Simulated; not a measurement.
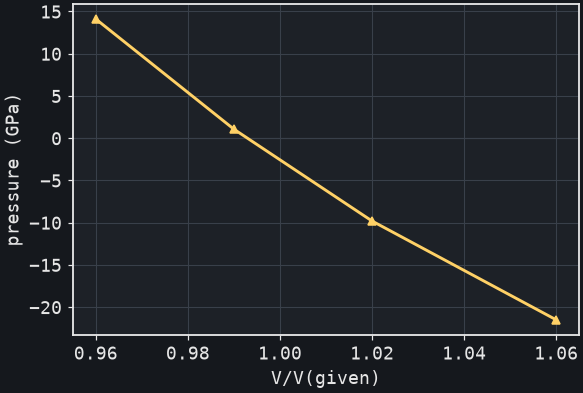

Figure. Pressure against V/V(given) for Ir, space group Fm-3m (No. 225).

V(given) is 14.15 Å³/atom.

The pressure falls from 14.1 GPa at V/V(given) 0.96 to −21.5 GPa at 1.06, and changes sign near 0.99.

Method: periodic Kohn-Sham DFT of a crystal at fixed atoms, scaled to the stated factor times the given cell; pressure positive in compression. Level: PBEsol.

| setting | value |
| --- | --- |
| method | frozen-core PAW |
| relativity | scalar |
| k mesh | 15×15×15 |
| occupations | Fermi–Dirac |
| smearing width | 0.05 eV |
| wave cutoff | 420 eV |
| PAW set | soft_2 |

The given structure:
```
Ir
1.0
     0.00000    1.91970    1.91970
     1.91970    0.00000    1.91970
     1.91970    1.91970    0.00000
Ir
1
Direct
  0.00000 0.00000 0.00000
```

Limits of the calculation: PAW files made with PBE; no spin-orbit coupling on heavy atoms.

Time and hardware: 4 timed runs behind this took 2.3 to 2.9 s of wall time each, on one thread of Arm Neoverse V1 or Intel Xeon Platinum 8488C (Sapphire Rapids). The hosts were shared, and the program was a development build.
